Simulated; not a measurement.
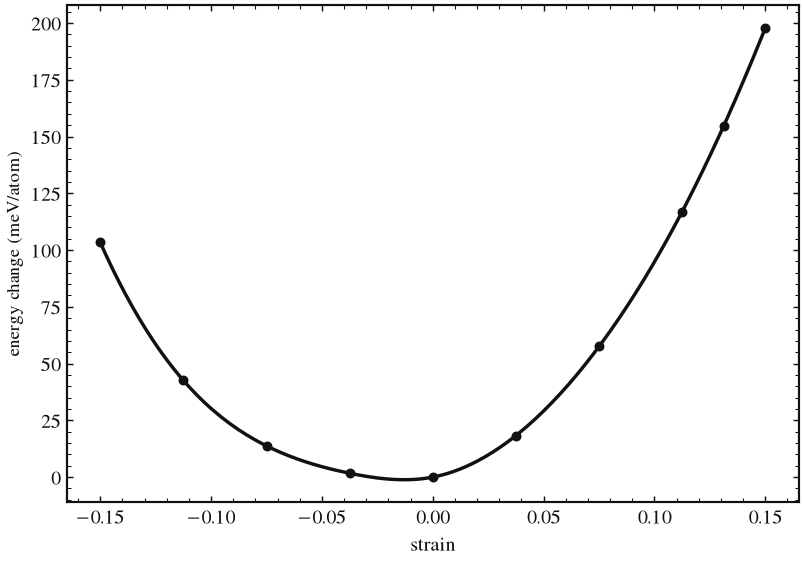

The figure shows the energy change against strain for Ta, space group Fm-3m (No. 225).

The given structure:
```yaml
crystal:
  lattice:
    - [0.00000, 2.11000, 2.11000]
    - [2.11000, 0.00000, 2.11000]
    - [2.11000, 2.11000, 0.00000]
  atoms:
    - { symbol: Ta, position: [0.00000, 0.00000, 0.00000] }
```

Computed with an electronic-structure code: homogeneous strain of a crystal along one Voigt pattern with engineering shear, fractional coordinates fixed, by plane-wave density functional theory with PAW datasets, free energies less that of the undisturbed cell, pressure positive in compression; scalar-relativistic. Level: r2SCAN, no spin polarisation.

| setting | value |
| --- | --- |
| wave cutoff | 500 eV |
| k mesh | 20×20×20 |
| occupations | Gaussian |
| smearing width | 0.15 eV |
| k shift | (0, 0, 0) (mesh steps) |
| start | as given |
| strain pattern | (0, 1, 0, 0, 0, 0) (xx yy zz yz xz xy with engineering shear) |

From this curve and the settings, what does the calculation give for the tensile stress summed over the strain pattern and pressure at the same points?

The tensile stress summed over the strain pattern rises from −18.6 GPa at strain −0.1500 to 20.8 GPa at 0.1500, and changes sign near −0.018. The pressure falls from 34.7 GPa at strain −0.1500 to −23.3 GPa at 0.1500, and changes sign near −0.008.

```
 strain  tensile stress summed over the strain pattern (GPa)  pressure (GPa)
-0.1500                                                -18.6            34.7
-0.1125                                                 -9.9            23.6
-0.0750                                                 -3.9            14.1
-0.0375                                                 -1.9             5.9
 0.0000                                                  1.7            -1.7
 0.0375                                                  6.6            -8.5
 0.0750                                                 11.2           -14.4
 0.1125                                                 16.0           -19.4
 0.1312                                                 18.4           -21.5
 0.1500                                                 20.8           -23.3
```

Note: reference crystal is not relaxed.

Timing: 10 of the runs behind this (r2SCAN single point) took 11 to 24 s of wall time each (median 16 s), on one thread of Intel Xeon at 2.5 GHz (Skylake/Cascade Lake) or Intel Xeon at 2.7 GHz. Launch command: `dft run input.yaml --threads 1 --pin off --max-ram 2560MiB --backend cpu --events-out ev --progress --plain --runs-dir out`. The hosts were shared, and the program was a development build.
